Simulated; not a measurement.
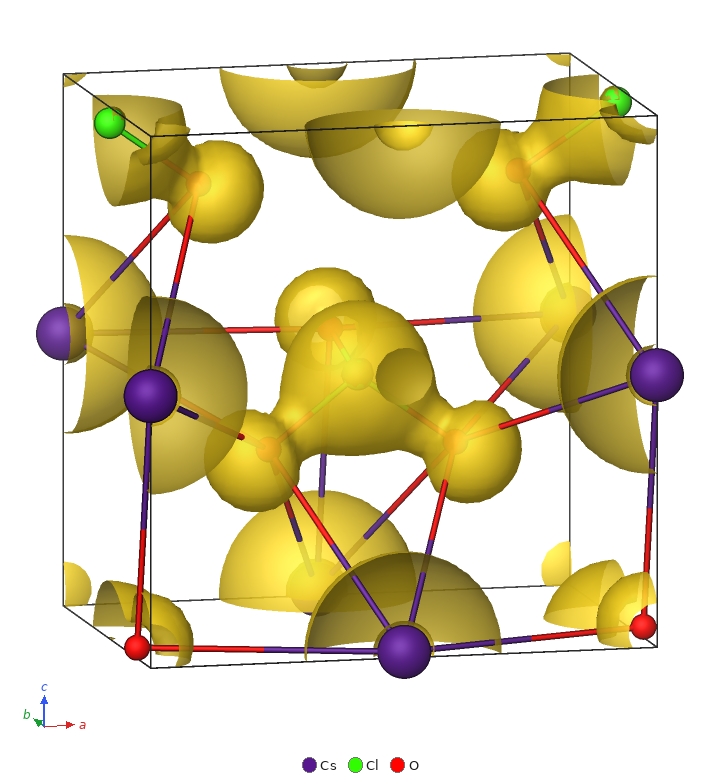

Figure 1: CsClO3. Density of the Kohn–Sham states from −7.3 to −5.7 eV about the valence-band maximum (a separate group of bands), scaled to one electron a cell: yellow surface at 0.01 1/Å³, in the conventional cell seen slightly off an axis.

Space group Pmn2_1; not relaxed (largest force 0.8 eV/Å); the calculation finds a residual pressure of about −3 GPa at this fixed cell. The cell comes from a database of computed structures, not from a measurement.

These are results of DFT r2SCAN, scalar-relativistic, plane waves, PAW, not measurements.

In a PAW calculation such maps are meaningful between the atoms, not at the nuclei.

Question: Which atoms and orbitals make up these states?

Answer: Löwdin projections on the PAW files' atomic orbitals give Cs 5p (50 %), O 2p (25 %) and Cl 3p (15 %).
In space (atomic cells sized by Bader volumes) the density divides as Cs about 50 %, O about 35 % and Cl about 15 %.
The group holds 24 electrons when full, in the cell of the calculation (10 atoms).

Cost of the run: 61 s on 2 threads of Arm Neoverse N1, on a shared host, peak memory 0.85 GiB.
